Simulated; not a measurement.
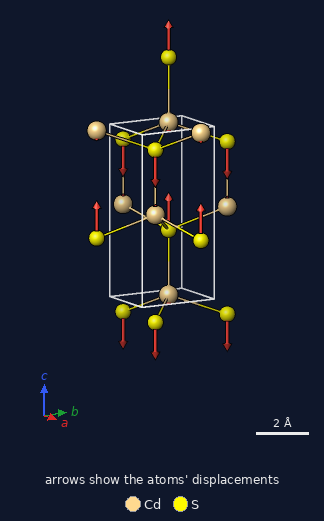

Normal modes of solid CdS, space group P6₃mc (No. 186), at the zone centre. The optical levels lie at 42 (×2), 133, 229, 236 (×2), 249 (×2), 295 cm⁻¹. One mode is drawn. Displacements are drawn as red arrows; their common scale and sign are arbitrary. The picture is a ball-and-stick view of the cell of the calculation, seen slightly off an axis.

Method: DFT PBEsol, scalar-relativistic, plane waves, PAW. (plane-wave cutoff 420 eV; k-point mesh 6 × 6 × 4; occupations fixed; no spin polarisation)

Frequencies are those without the non-analytic (LO–TO) term.

### To which level does it belong?

The level at 295 cm⁻¹. This is the B₁ mode, the highest optical level, silent by symmetry (neither infrared- nor Raman-active). All motion is along c; atoms of one kind move against one another, with no net shift of any sublattice; it stretches short Cd–S bonds (2.53 Å); the kinetic energy is shared as S 97 %, Cd 3 %.

Run time: the PBEsol phonon run behind this took 29 min of wall time on one thread of Arm Neoverse V1, with a peak memory of 1.9 GiB. Command: `dft run input.yaml --threads 1 --pin off --max-ram 4096MiB --backend cpu --events-out ev --progress --plain --runs-dir out`. The host was shared, and the program was a development build.
